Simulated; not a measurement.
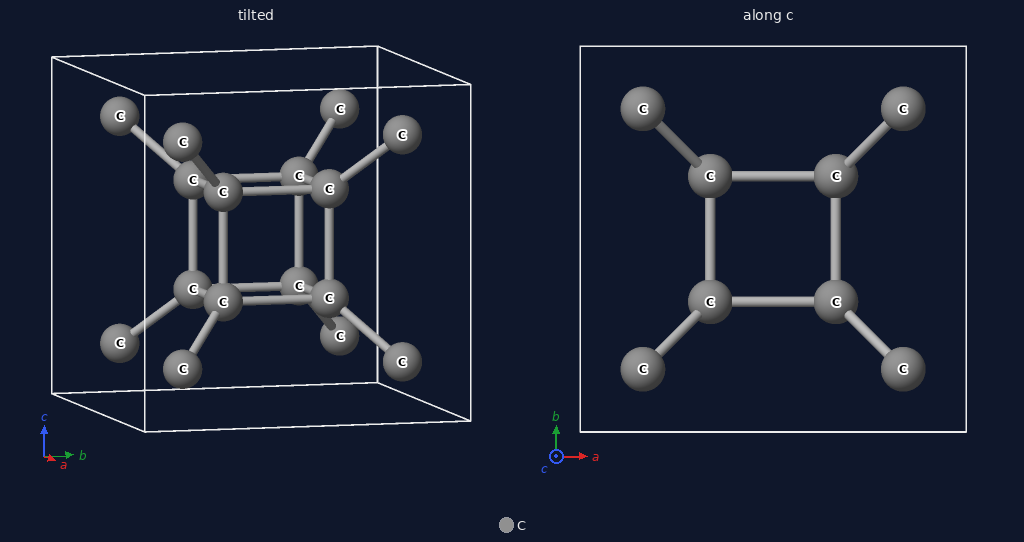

Crystal structure, ball-and-stick style, seen slightly off an axis and along the c axis. The lines enclose the conventional unit cell; boundary atoms appear with their images.

Cell dimensions are a = 4.853 Å, b = 4.853 Å, c = 4.853 Å, α = 90.00°, β = 90.00°, γ = 90.00°.

Question: What is the number of atoms per cell?

Answer: 16 (carbon), counting shared atoms by their share.

Question: Which of the Bravais lattices applies?

Answer: Body-centred cubic.

Question: Space group?

Answer: Im-3m (No. 229), with C on 16f.

Question: Which atoms are bonded to C?

Answer: Four C at about 1.5 to 1.6 Å.

Question: Does the bonding give isolated units, chains, sheets or a framework?

Answer: The bonds build a three-dimensional framework.

The starting point was a structure listed in the Materials Project. Earlier steps of the study may have refined or changed the cell and positions. The program was used for an electronic-structure calculation on it.

The PBEsol single point behind this (8 atoms in its input) needed 0.41 s (wall time) on 2 threads of Intel Xeon 6975P-C (Granite Rapids), with a peak memory of 0.34 GiB. The host was shared, and the program was a development build.
